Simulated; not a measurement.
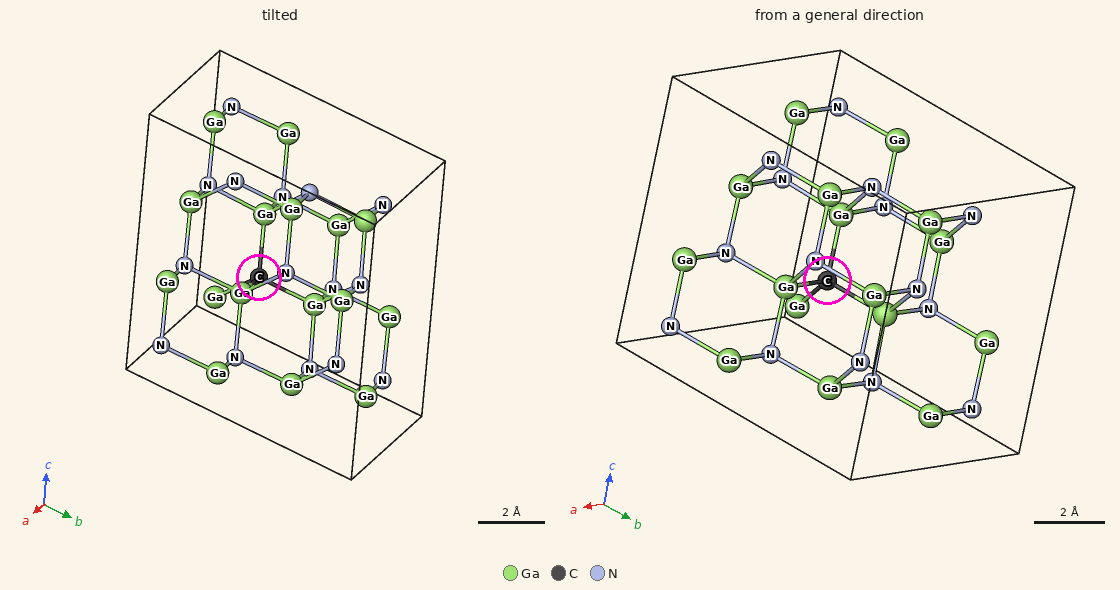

Shown here is a ball-and-stick view of the crystal, taken slightly off an axis and from a general direction. One supercell is outlined, and atoms on its boundary appear in each equivalent place. The host is GaN, in a cell of 32 sites, and the cell carries a charge of -1. A ring marks the defect's site.

**What kind of defect was put in?**

Carbon on a nitrogen site (a substitutional impurity). It is bonded to four Ga in a tetrahedral arrangement at about 1.9 Å.

The atoms were relaxed in the host's cell with DFT PBE, scalar-relativistic, plane waves, PAW.

Cost: the PBE relaxation behind this (32 atoms in its input) took 57 s of wall time on 4 threads of Arm Neoverse V1, with a peak memory of 1.5 GiB. The machine was shared, so the time is rough. The program was a development build.
